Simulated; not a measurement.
# MoW12S26 (cell with a defect): what the fields show

```
Mo W S
1.0
    -4.78162   -4.60112    7.47445
     6.37549   -1.84045    7.47445
    -1.59387    6.44156    7.47445
Mo W S
1 12 26
Direct
  0.69240 0.07803 0.23165
  0.00003 0.00075 0.00132
  0.46207 0.38566 0.15433
  0.92344 0.77055 0.30810
  0.38490 0.15450 0.46267
  0.84627 0.53983 0.61596
  0.76884 0.30909 0.92414
  0.23097 0.69333 0.07778
  0.15418 0.46238 0.38552
  0.61509 0.84771 0.53926
  0.07672 0.23194 0.69342
  0.53853 0.61662 0.84689
  0.30768 0.92420 0.77020
  0.09576 0.48145 0.63501
  0.40384 0.40411 0.40411
  0.86488 0.78948 0.55772
  0.32629 0.17373 0.71219
  0.78805 0.55862 0.86552
  0.24971 0.94284 0.01974
  0.17297 0.71195 0.32730
  0.63401 0.09671 0.48128
  0.55720 0.86614 0.78893
  0.01846 0.25056 0.94308
  0.48050 0.63533 0.09642
  0.94202 0.01967 0.25034
  0.71107 0.32767 0.17325
  0.95568 0.34134 0.49492
  0.26384 0.26411 0.26413
  0.72489 0.64949 0.41769
  0.18619 0.03364 0.57211
  0.64797 0.41851 0.72543
  0.10955 0.80273 0.87961
  0.03286 0.57187 0.18721
  0.49407 0.95676 0.34131
  0.41704 0.72602 0.64878
  0.87848 0.11053 0.80308
  0.34035 0.49520 0.95630
  0.80208 0.87971 0.11037
  0.57114 0.18770 0.03330
```

The program warned that a starting moment wasn't kept; spin-polarised, but the moments vanished.

Theory: DFT PBE, scalar-relativistic, plane waves, PAW.

Core electrons are frozen (PAW), and the valence fields are smoothed inside the atomic spheres.

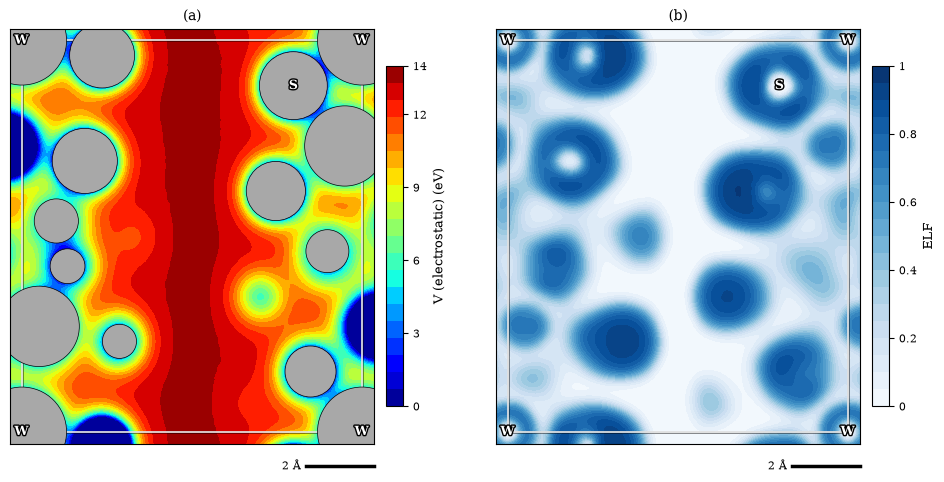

Figure 1. (a) electrostatic potential energy of an electron; (b) electron localisation function on the (110) plane of the calculation cell. Grey discs cover the atomic cores in the potential map.

Q: Interpret the plot.

A: Atoms in the plane: W and S.
Atoms just off the plane (W, 0.6 Å away and S, 0.3 Å away) can leave unmarked features too.
W–S (2.42 Å): the ELF peaks at about 0.85 in the valence shell of S, 0.8 Å from its nucleus, and is about 0.50 at the midpoint.
The features right at W lie inside the PAW spheres, where the map follows smoothed inner orbitals and isn't to be read closely.
Outside the cores the potential energy rises away from the atoms and is highest about 2.3 Å from the nearest atoms; its zero is arbitrary.

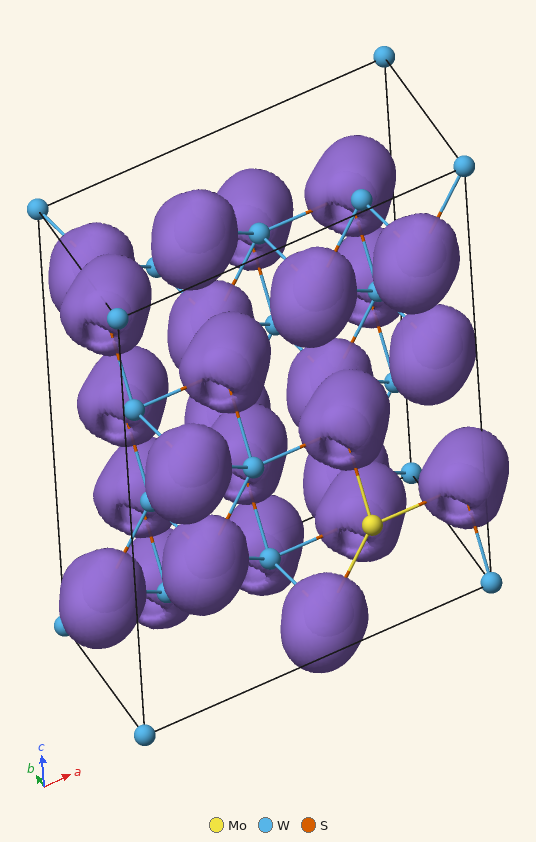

Figure 2. Isosurface of the ELF at 0.75 (purple), seen slightly off an axis. Only the valence region is drawn (cores and ρ < 0.01 e/Å³ removed). Sticks mark near contacts.

Q: Describe the localisation domains.

A: The surface consists of 26 regions wrapped around S (the valence shell of each), counted in one cell of 39 atoms. Any copies at cell faces, edges or corners count once.


 Mo–S (2.42 Å): the ELF peaks at about 0.85 in the valence shell of S, 0.8 Å from its nucleus, and is about 0.45 at the midpoint.

Q: Metal or insulator at this level of theory?

A: It is gapped, with a Kohn–Sham gap of 2.0 eV on the k-point mesh (the band edges may lie off the mesh, which would make the gap smaller).

Timing: the PBE relaxation behind this (39 atoms in its input) took 3.1 min (wall time) on 4 threads of virtual AMD Turin (Zen 5), with a peak memory of 3.8 GiB. Launch command: `dft run input.yaml --threads 4 --pin off --max-ram 10240MiB --backend cpu --events-out ev --progress --plain --runs-dir out`. The host was shared, and the program was a development build.
